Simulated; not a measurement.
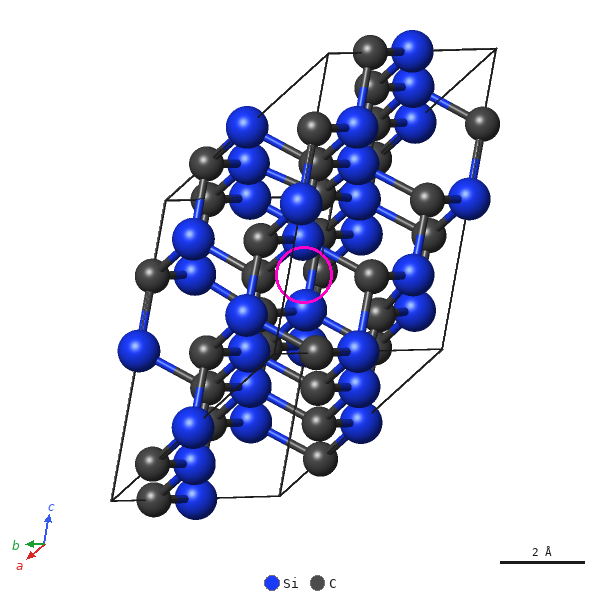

The crystal in a ball-and-stick representation, seen from a general direction. One supercell is outlined, and atoms on its boundary appear in each equivalent place. The host is SiC, in a cell of 32 sites, and the cell carries a charge of -1. A ring marks the defect's site.

Question: How does this supercell depart from the perfect host?

Answer: A silicon vacancy. Around the empty site lie four C at about 2.0 Å.

Level of theory and settings: unnamed code, DFT PBEsol, scalar-relativistic, plane waves, PAW, a kinetic-energy cutoff of 420 eV, a 2×2×2 sampling of the Brillouin zone, Gaussian smearing of 0.02 eV, collinear spins.

Question: Does the cell have a net magnetic moment?

Answer: Yes, 3.0 μB in the cell.

The atoms were relaxed in the host's cell with the program, DFT PBEsol, scalar-relativistic, plane waves, PAW.

The PBEsol relaxation behind this (31 atoms in its input) took 9.3 s of wall time on 8 threads of Intel Xeon Platinum 8581C (Emerald Rapids), with a peak memory of 1.5 GiB. The machine was shared with other jobs. The program was a development build.
